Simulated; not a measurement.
A Fermi-surface calculation for TiO in space group P-62m.

The calculation's input:

```yaml
crystal:
  lattice:
    - [4.98908777, 0.0, 0.0]
    - [-2.49454389, 4.32067675, 0.0]
    - [0.0, 0.0, 2.87331344]
  atoms:
    - { symbol: Ti, position: [0.66666667, 0.33333333, 0.5] }
    - { symbol: Ti, position: [0.33333333, 0.66666667, 0.5] }
    - { symbol: Ti, position: [0.0, 0.0, 0.0] }
    - { symbol: O, position: [0.60555924, 0.60555924, 0.0] }
    - { symbol: O, position: [0.39444076, 0.0, 0.0] }
    - { symbol: O, position: [0.0, 0.39444076, 0.0] }
basis:
  ecutwfc: 420
kpoints:
  mp_grid: { grid: [12, 12, 14] }
hamiltonian:
  xc: pbe
scf:
  occupations: { method: gaussian, width: 0.05 }
output:
  forces: true
  eigenvalues: true
  eigenstates:
    nscf_kmesh: { grid: [24, 24, 36] }
    top_band: c6
    de_dk: true
    localisation: true
  stress: true
checkpoint:
  write: ck
  compress: false
  write_wavefunctions: false
  write_every: 100000
```

Launched as:

```sh
dft run input.yaml --threads 2 --pin off --max-ram 5120MiB --backend cpu --events-out ev --progress --plain --runs-dir out
```

Output:

```
Warning: RAYON_NUM_THREADS=2 ignored (pool sized by the plan → 2); use --threads N
Engine: dft, x86_64-unknown-linux-gnu
Pseudopotentials: kind: paw
Pseudopotential: Ti, paw, valence charge 12, recommended cutoff 420 eV (normal), Ti.paw
Pseudopotential: O, paw, valence charge 6, recommended cutoff 420 eV (normal), O.paw
Functional definition: PBE
  parameter kappa = 0.804
  parameter beta = 0.06672455060314922
  exchange = pbe_x(kappa = kappa, mu = beta*pi^2/3)
  correlation = pbe_c(beta = beta)
Crystal: 6 atoms, lattice volume = 61.938 Å³
Basis set: ecut = 420 eV, 1251 PW (Γ), exchange–correlation on 72×72×40 points (8 copies of the dense FFT grid, shifted against one another)
Bands: 33, of which v1, the nominal top of the filled ones, is band 27 counted from 1 (26 counted from 0)
Symmetry: 12 space group operations
Space group: P-62m (ITA 189), of the structure as read, at distance tolerance 4.0e-5 Å
k-points: 152 of 2016 (time reversal used)
Non-local potential: Ti, projectors of the file, l = 0: 3, l = 1: 2, l = 2: 3, l = 3: 1
Non-local potential: O, projectors of the file, l = 0: 2, l = 1: 2, l = 2: 1
PAW form: soft (Blöchl's): semilocal exchange-correlation on the pseudo side does not see the compensation charge
PAW one-centre angular grid: Ti, 590 points (default); XC on 64 Gauss nodes
PAW one-centre angular grid: O, 110 points (default); XC on 64 Gauss nodes
Initial density: superposition of atomic densities (neutral atoms: chi_scale 0, normalization atom), corrected by the library's trained network
Initial wavefunctions: pseudopotential atomic-orbital guess
Functional: x = pbe(κ = 0.804, μ = 0.2195149727645171), c = pbe(β = 0.06672455060314922)
SCF iter   1: F=—  HF=-9209.250456 eV  |F-HF|=—  |Δ(HF+E_count)|=         —  Δρ=9.06e-3  dr2=4.15e-2  ethr=1.77e-3  ⟨swp⟩=4.5  Hψ=19409  notcnv=0
SCF iter   2: F=—  HF=-9209.249749 eV  |F-HF|=—  |Δ(HF+E_count)|=   7.07e-4  Δρ=4.69e-3  dr2=1.12e-2  ethr=7.68e-5  ⟨swp⟩=2.1  Hψ=6910  notcnv=0  defer=236
SCF iter   3: F=—  HF=-9209.250634 eV  |F-HF|=—  |Δ(HF+E_count)|=   8.85e-4  Δρ=1.40e-3  dr2=1.35e-3  ethr=2.08e-5  ⟨swp⟩=1.5  Hψ=5063  notcnv=0  defer=236
SCF iter   4: F=—  HF=-9209.250576 eV  |F-HF|=—  |Δ(HF+E_count)|=   5.78e-5  Δρ=3.14e-4  dr2=5.41e-5  ethr=2.50e-6  ⟨swp⟩=2.4  Hψ=7125  notcnv=0  defer=236
SCF iter   5: F=—  HF=-9209.250490 eV  |F-HF|=—  |Δ(HF+E_count)|=   8.57e-5  Δρ=6.63e-5  dr2=2.40e-6  ethr=1.00e-7  ⟨swp⟩=2.2  Hψ=6900  notcnv=0  defer=236
SCF iter   6: F=—  HF=-9209.250495 eV  |F-HF|=—  |Δ(HF+E_count)|=   5.15e-6  Δρ=1.73e-5  dr2=1.78e-7  ethr=4.45e-9  ⟨swp⟩=2.7  Hψ=7884  notcnv=0  defer=236
SCF iter   7: F=—  HF=-9209.250495 eV  |F-HF|=—  |Δ(HF+E_count)|=   1.03e-8  Δρ=6.49e-6  dr2=3.49e-8  ethr=3.30e-10  ⟨swp⟩=2.0  Hψ=8592  notcnv=0  defer=236
SCF iter   8: F=—  HF=-9209.250495 eV  |F-HF|=—  |Δ(HF+E_count)|=  8.66e-10  Δρ=1.72e-6  dr2=1.36e-9  ethr=6.47e-11  ⟨swp⟩=2.6  Hψ=7823  notcnv=0  defer=236
SCF iter   9: F=—  HF=-9209.250495 eV  |F-HF|=—  |Δ(HF+E_count)|=  1.38e-10  Δρ=3.70e-7  dr2=6.91e-11  ethr=2.52e-12  ⟨swp⟩=2.1  Hψ=6749  notcnv=0  defer=236
SCF iter  10: F=-9209.250495 eV  HF=-9209.250495 eV  |F-HF|=3.64e-12  |Δ(HF+E_count)|=  1.64e-11  Δρ=9.30e-8  dr2=5.15e-12  ethr=1.00e-12  ⟨swp⟩=9.6  Hψ=22196  notcnv=0
SCF 1 converged in 10 iterations: F = -9209.250495 eV  dr2 = 5.15e-12
  greatest PAW one-centre occupation: 0.999 electrons in one spin orbital (limit 2), on the Ti atom at site 1 (counted from 0), in its partial waves of l = 0
NSCF: frozen V_eff on 1159 k-points
SCF converged after 10 iterations
Free energy (F): -9209.250495 eV
Harris-Foulkes:  -9209.250495 eV  (|F-HF|=3.64e-12)
Internal energy: -9209.249698 eV  (E = F + TS)
E sigma→0 (E₀):  -9209.250096 eV
Entropy (-TS):   -0.000797 eV (-0.133 meV/atom)
Fermi energy:    16.045880 eV
--- Per-component energies (eV) ---
  E_band       = -365.004000
  E_kinetic    = 1353.472492
  E_local      = -3007.727764  (includes V_loc(G=0)·N_el)
  E_nonlocal   = 166.114473
  E_hartree    = 1198.437528
  E_xc         = -518.068658
  E_vxc        = -654.485923  (∫ρ·V_xc dr)
  E_paw        = -3617.127379  (= ΣΔE_a)
  E_vpaw       = -619.260057  (= ΣTr[D̂ρ^β])
  E_aug_tail   = 0.007680  (compensation charges beyond the density's cutoff)
  E_ewald      = -4784.358071
  E_smearing   = -0.000797  (= −TS)
  E_closure    = -0.000000  (closes the sum)
  Σ components = -9209.250495   (vs F -9209.250495, Δ=0.00e0)
--- Forces (eV/Å), atoms counted from 1 ---
  atom   1  Ti     0.00000000     0.00000000     0.00000000
  atom   2  Ti    -0.00000000    -0.00000000     0.00000000
  atom   3  Ti     0.00000000    -0.00000000     0.00000000
  atom   4  O      0.00780226     0.01351391     0.00000000
  atom   5  O     -0.01560452    -0.00000000     0.00000000
  atom   6  O      0.00780226    -0.01351391     0.00000000
  max |Σ_I F_I| component: 1.79e-16 eV/Å
--- Stress (GPa, compression-positive) ---
        2.918032       0.000000       0.000000
        0.000000       2.918032       0.000000
        0.000000       0.000000       1.746193
  P = ⅓ Tr σ = 2.5274 GPa (25.274 kbar)
--- Band table (eV; the first three rows and the last of 152) ---
  k-point 0: bands = ["-42.2588", "-42.1794", "-41.7090", "-18.7237", "-18.7237", "-18.4309", "-18.4309", "-18.4168", "-18.3277", "-18.1225", "-18.1225", "-17.5577", "-6.0433", "-4.5121", "-4.5121", "6.7718", "8.4268", "8.4268", "9.3652", "9.3652", "9.5012", "10.1810", "10.1810", "10.5038", "12.6088", "15.1957", "15.2119", "15.2119", "16.3570", "16.3570", "16.8041", "16.8041", "17.1863"]
  k-point 1: bands = ["-42.2559", "-42.1768", "-41.7069", "-18.7167", "-18.7167", "-18.4481", "-18.4255", "-18.4255", "-18.3514", "-18.1231", "-18.1231", "-17.5774", "-5.9909", "-4.5226", "-4.5226", "6.8598", "8.3885", "8.3885", "9.3249", "9.3249", "9.5313", "10.1604", "10.1604", "10.2109", "12.9012", "15.1307", "15.1307", "15.3133", "16.4765", "16.4765", "16.8552", "16.8552", "17.2248"]
  k-point 2: bands = ["-42.2477", "-42.1696", "-41.7009", "-18.6972", "-18.6972", "-18.5347", "-18.4176", "-18.4099", "-18.4099", "-18.1251", "-18.1251", "-17.6323", "-5.8434", "-4.5525", "-4.5525", "7.1087", "8.2781", "8.2781", "9.2143", "9.2143", "9.4460", "9.7573", "10.1129", "10.1129", "13.5440", "14.9676", "14.9676", "15.6568", "16.6927", "16.6927", "16.9556", "16.9556", "17.3353"]
  k-point 151: bands = ["-42.1633", "-42.1633", "-41.6655", "-18.9263", "-18.9263", "-18.6285", "-18.4385", "-18.4385", "-18.2584", "-18.1414", "-18.1414", "-17.9307", "-4.9180", "-4.7152", "-4.7152", "7.6910", "7.6910", "8.0324", "8.0324", "8.3313", "8.5031", "9.1397", "10.3513", "10.3513", "14.5816", "14.5816", "14.5951", "17.2635", "17.2635", "17.4385", "17.4385", "17.4691", "17.6717"]
--- Fermi surface from the table of eigenstates, both spin states counted (twice the sheets' area in a run without spin) ---
  How far the three rows differ hints at the mesh's error and does not bound it.
  reading                E - E_F (eV)   area (Å⁻²)  resistivity times mean free path along x, y, z (Ω·m²), under one mean free path over the surface
  by tetrahedra                0.0076        6.042  4.9886e-15  4.9886e-15  5.2089e-15
  by the states' slopes        0.0098        6.030  5.0353e-15  5.0353e-15  5.1416e-15
  on every second point        0.0034        5.953  5.0528e-15  5.0528e-15  5.3093e-15
```

Method: DFT PBE, scalar-relativistic, plane waves, PAW; levels and slopes on a dense k mesh at the converged density. No spin polarisation. k mesh for the levels: 24×24×36. The geometry was not relaxed. The cell comes from a database of computed structures, not from a measurement.

Two bands cross the Fermi level; this is a three-dimensional metal. The density of states at the Fermi level is 0.63 states/eV per primitive cell. The intraband plasma frequencies along the cartesian axes x, y and z of the cell as given are 1.8, 1.8 and 2.0 eV.

Band 27: one hole pocket centred at A (4.0 % of the zone); weight Ti (80 %) and O (20 %).
Band 28: one electron pocket centred at Γ (4.0 % of the zone); mean Fermi speed 3.4 × 10⁵ m/s.
A pocket cut by a face of the zone is counted once with the part on the opposite face.
Weights are shares of the states' density in the atoms' Voronoi cells.

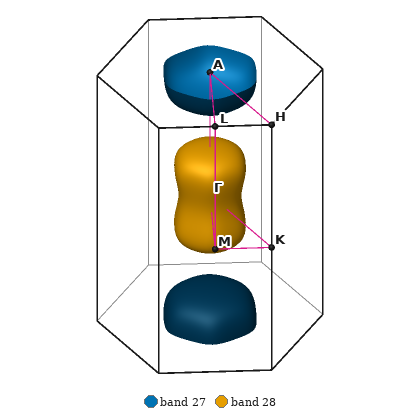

Each colour is one band. The brighter face of a sheet looks towards empty states.

No Hubbard term was used and no spin, so a compound that is really a magnetic or Mott insulator can come out metallic. A magnetic state wasn't tried and may lie lower. Necks and pockets thinner than about two mesh steps aren't resolved, so separate pockets may in truth be joined.

Cost: 58 s on 2 threads of Intel(R) Xeon(R) 6975P-C (Granite Rapids), with other jobs on the host, peak memory 1.3 GiB.
